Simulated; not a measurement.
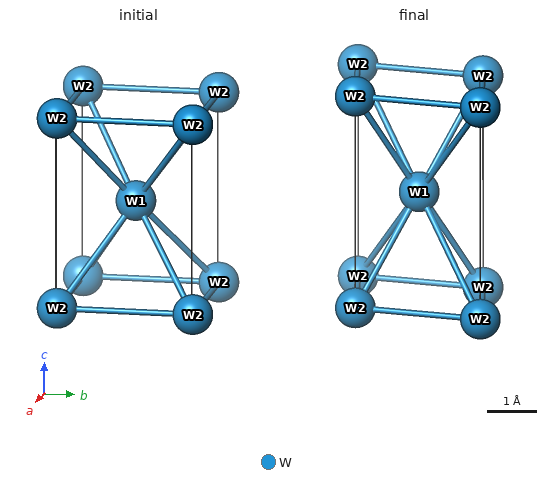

The structure of a crystal of W (set up in P-1) before (left) and after (right) a relaxation, at one scale.

A ball-and-stick model of the cell of the calculation, seen slightly off an axis.

Case: all atoms moved at random, sigma 0.02 Å for each component; relaxed back.

Method: DFT r2SCAN, scalar-relativistic, plane waves, PAW.

The input:
```yaml
crystal:
  lattice:
    - [0.0, -2.0085763245, -2.0085763245]
    - [0.0, 2.0085763245, -2.0085763245]
    - [4.0171526489, 0.0, 0.0]
  atoms:
    - { symbol: W, position: [0.5026754348, 0.4928645734, 0.4994848928] }
    - { symbol: W, position: [-0.0026754348, 0.0071354266, 0.0005151072] }
basis:
  ecutwfc: 500
kpoints:
  mp_grid: { grid: [12, 12, 8] }
hamiltonian:
  xc: r2scan
scf:
  occupations: { method: gaussian, width: 0.15 }
output:
  forces: true
  stress: true
  eigenvalues: true
relax:
  adjacent_minimum: "off"
  f_tol: 0.01
  max_steps: 80
  cell: { stress_tol: 0.1 }
```

Run as
```bash
dft run input.yaml --threads 1 --pin off --max-ram 2560MiB --backend cpu --events-out ev --progress --plain --runs-dir out
```

**Summarise the run.**

The run was cut off at its time limit before the relaxation converged, so the last structure is only a point on the way. Over 8 accepted moves (9 points after the start) the energy falls by 1.116 eV per cell of the calculation. The largest force component goes from 0.14 to 0.0036 eV/Å. The pressure goes from −0.17 to 0.08 GPa. The line search rejected the trial step at point 8 of the run, counted from 0. The largest moves relative to the cell, 0.019 Å, are those of W1 and W2. W1 goes roughly along [−1 3 0]. The volume changes by −1.8 %, with a 2.841 → 2.746 Å (−3.3 %), b 2.841 → 2.743 Å (−3.4 %), c 4.017 → 4.478 Å (+11.5 %), γ 90.0° → 70.6°. Among the contacts that change: W1–W1 4.017 → 3.171 Å, W1–W2 2.825 → 3.168 Å, W1–W2 (another image) 2.851 → 3.167 Å, W1–W2 (another image) 2.872 → 2.742 Å. Within 0.06 Å the space group is Pmmn at the start and Im-3m at the end; at a tighter tolerance it can be lower. The run took 14 min on 1 thread of Intel(R) Xeon(R) Processor @ 2.50GHz (Skylake/Cascade Lake), with other jobs on the host, peak memory 0.73 GiB.
